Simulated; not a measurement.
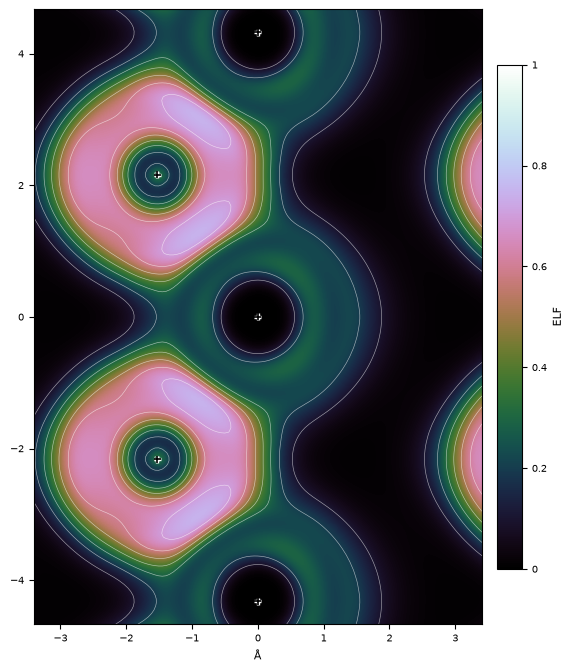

The electron localisation function on a plane through atoms (crosses mark nuclei in the plane).

All numbers below come from DFT PBE+D3(BJ), scalar-relativistic, plane waves, PAW.

Candidates:
A. InAs, a = 6.11 Å, b = 6.11 Å, c = 6.11 Å, α = 90.00°, β = 90.00°, γ = 90.00°. Space group F-43m.
B. In₈As₈O₃ (slab), a = 8.64 Å, b = 8.64 Å, c = 24.66 Å, α = 90.00°, β = 90.00°, γ = 120.00°. 

Which candidate gave the map?

Candidate A: InAs on the (101) plane of the conventional cell, which holds In and As. In–As (2.65 Å): the ELF peaks at about 0.75 between the atoms.

Cost: of two timed runs behind this, the shorter took 4.5 s of wall time and the longer 36 min, on 4 to 8 threads of Arm Neoverse V1 or Intel Xeon 6975P-C (Granite Rapids). Shared hosts; development build.
